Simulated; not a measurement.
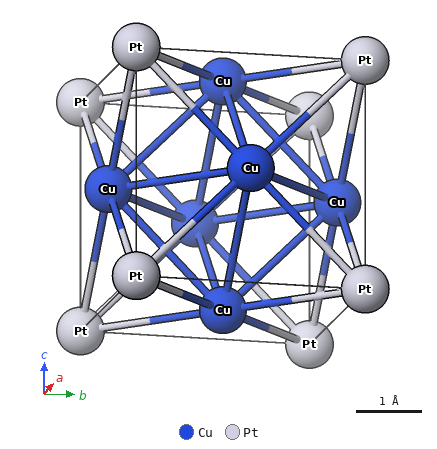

Drawn in the ball-and-stick manner and seen from a general direction. The conventional unit cell is outlined; an atom on or near a face, edge or corner is repeated at each equivalent position.

The lattice constants are a = 3.63 Å, b = 3.63 Å, c = 3.63 Å, α = 90.00°, β = 90.00°, γ = 90.00°.

**What is the chemical formula?**

Cu$_{3}$Pt. The cell holds 3 Cu, 1 Pt, counting shared atoms by their share.

**Which space group does it belong to?**

Pm-3m (No. 221), with Cu on 3c and Pt on 1a.

**Name the structure type.**

Cu₃Au (L1₂) type.

Provenance: a structure as deposited in the Crystallography Open Database. Earlier steps of the study, as a rule a relaxation of our own, may have changed the cell and positions, so they can lie some per cent off the listed ones. A calculation with the program used it as input.

Cost: the LDA elastic-constant run behind this (4 atoms in its input) needed 2.3 min of wall time on one thread of Arm Neoverse V2, with a peak memory of 0.74 GiB. The host was shared with other jobs. The program was a development build.
